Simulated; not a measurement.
## Electronic structure of Ti$_{8}$O$_{13}$ in real space

Input file:

```
crystal:
  lattice:
    - [3.8706527165, 2.2347223878, 4.6652769413]
    - [-3.8706527165, 2.2347223878, 4.6652769413]
    - [0.0, -4.4694447756, 4.6652769413]
  atoms:
    - { symbol: Ti, position: [0.68553227, 0.94186605, 0.12417556] }
    - { symbol: Ti, position: [0.72344689, 0.72344689, 0.72344689] }
    - { symbol: Ti, position: [0.12417556, 0.68553227, 0.94186605] }
    - { symbol: Ti, position: [0.05813395, 0.87582444, 0.31446773] }
    - { symbol: Ti, position: [0.94186605, 0.12417556, 0.68553227] }
    - { symbol: Ti, position: [0.87582444, 0.31446773, 0.05813395] }
    - { symbol: Ti, position: [0.27655311, 0.27655311, 0.27655311] }
    - { symbol: Ti, position: [0.31446773, 0.05813395, 0.87582444] }
    - { symbol: O, position: [0.0, 0.0, 0.0] }
    - { symbol: O, position: [0.74266755, 0.82833233, 0.42024585] }
    - { symbol: O, position: [0.35696936, 0.96047417, 0.20188282] }
    - { symbol: O, position: [0.42024585, 0.74266755, 0.82833233] }
    - { symbol: O, position: [0.03952583, 0.79811718, 0.64303064] }
    - { symbol: O, position: [0.79811718, 0.64303064, 0.03952583] }
    - { symbol: O, position: [0.82833233, 0.42024585, 0.74266755] }
    - { symbol: O, position: [0.17166767, 0.57975415, 0.25733245] }
    - { symbol: O, position: [0.20188282, 0.35696936, 0.96047417] }
    - { symbol: O, position: [0.96047417, 0.20188282, 0.35696936] }
    - { symbol: O, position: [0.57975415, 0.25733245, 0.17166767] }
    - { symbol: O, position: [0.64303064, 0.03952583, 0.79811718] }
    - { symbol: O, position: [0.25733245, 0.17166767, 0.57975415] }
basis:
  ecutwfc: 420
kpoints:
  mp_grid: { grid: [6, 6, 6] }
hamiltonian:
  xc: pbesol
scf:
  occupations: { method: gaussian, width: 0.02 }
output:
  forces: true
  stress: true
  eigenvalues: true
  write_density: true
  write_potential: true
  elf: true
  volumetric_format: npy
relax:
  adjacent_minimum: "off"
  f_tol: 0.005
  max_steps: 80
  cell: { stress_tol: 0.05 }
```

Command:

```sh
dft run input.yaml --threads 4 --pin off --max-ram 10240MiB --backend cpu --events-out ev --progress --plain --runs-dir out
```

Below, planes, directions and counts refer to the conventional cell (a = 7.69 Å, b = 7.69 Å, c = 13.91 Å, α = 90.00°, β = 90.00°, γ = 120.00°).

The fields are those of the run's last geometry, not of the input's.

Space group R-3; a cell that goes back to a database of computed crystals (as listed there, or changed since), not necessarily the ambient phase; computed without spin polarisation.

Level of theory: DFT PBEsol, scalar-relativistic, plane waves, PAW.

Core electrons are frozen (PAW), and the valence fields are smoothed inside the atomic spheres.

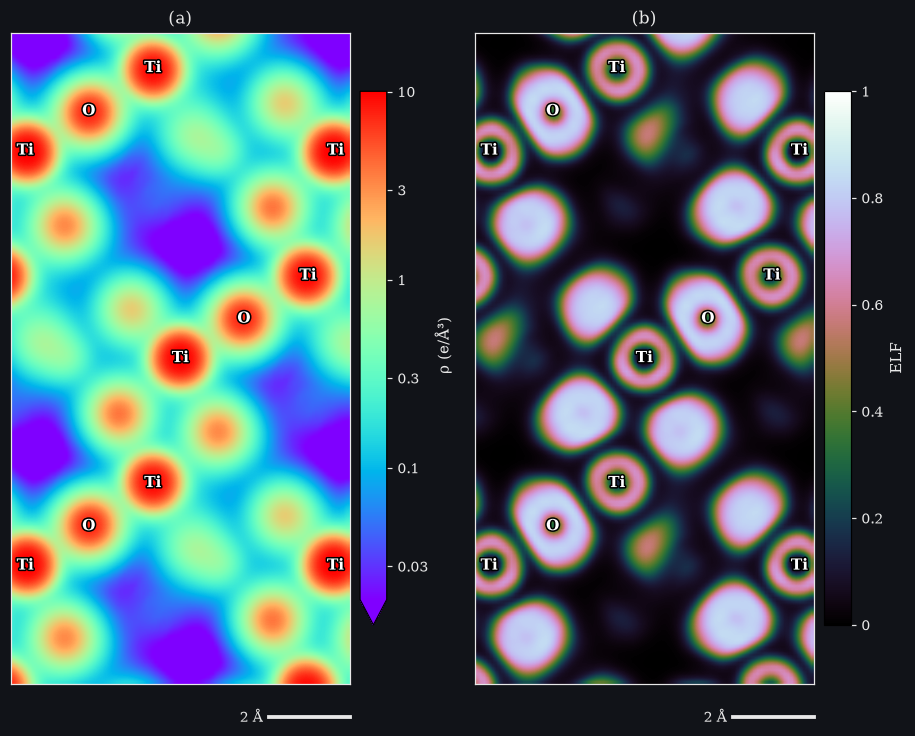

Figure 1. (a) valence charge density (pseudo); (b) electron localisation function on the (101) plane of the conventional cell.

**What does the map show?**

- The plane passes through Ti and O nuclei.
- Atoms just off the plane (Ti, 0.9 Å away and O, 0.4 Å away) can leave unmarked features too.
- Ti–O (1.85 Å): the density is about 0.91 e/Å³ at the midpoint; the ELF peaks at about 0.80 in the valence shell of O, 0.6 Å from its nucleus, and is about 0.25 at the midpoint; no shared electron pair shows on this line.
- Ti–O (1.94 Å): the density is about 0.71 e/Å³ at the midpoint; the ELF peaks at about 0.85 in the valence shell of O, 0.6 Å from its nucleus, and is about 0.20 at the midpoint: no localised pair shows between them.
- Between the atoms the lowest density in this plane is 0.005 e/Å³.
- The features right at Ti lie inside the PAW spheres, where the map follows smoothed inner orbitals and isn't to be read closely.

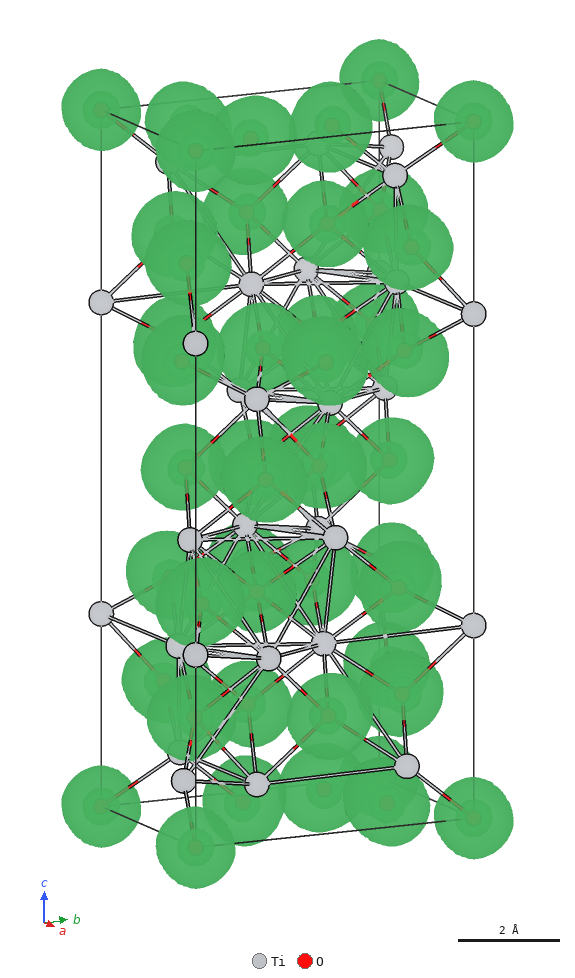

Figure 2. Isosurface of the ELF at 0.7 (green), seen slightly off an axis. Core shells and regions of very low density are left out. Sticks mark near contacts.

**Where are the electrons localised?**

At this value the surface marks out 39 regions wrapped around O (the valence shell of each), counted in one cell of 63 atoms. Regions shared between cells count once.


 Ti–Ti (2.85 Å): the ELF is about 0.15 at the midpoint (no shared electron pair shows on this line).

Time and hardware: the PBEsol cell relaxation behind this (21 atoms in its input) took 2.8 min on 4 threads of virtual AMD Turin (Zen 5), with a peak memory of 1.4 GiB. The host was shared, and the program was a development build.
